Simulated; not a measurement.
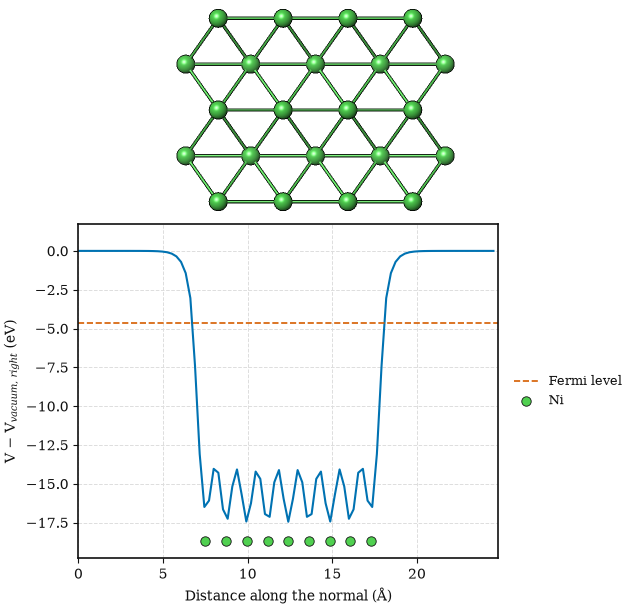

Plane-averaged electrostatic potential energy of an electron across the slab; circles at the bottom mark the heights of the atoms. The structure is drawn too.

System: a (110) slab cut from Ni (Fm-3m), unrelaxed, 9 atoms in the cell.

DFT PBEsol, scalar-relativistic, plane waves, PAW, spin-polarised, 14×10×1 k mesh, 420 eV cutoff.

### Read off the work function of each face.

The work function is 4.66 eV, the same on both faces. The two vacuum levels agree, so the slab has no net dipole along its normal.

### How thick are slab and vacuum?

The outermost atoms are 9.8 Å apart, which leaves 15.0 Å of vacuum in a cell 24.8 Å high.

The atoms aren't at rest in this cell (largest force 0.7 eV/Å), so the relaxed material can differ.

Cost: the PBEsol single point behind this (9 atoms in its input) took 4.5 min (wall time) on 2 threads of Arm Neoverse V2, with a peak memory of 1.5 GiB. The host was shared with other jobs. The program was a development build.
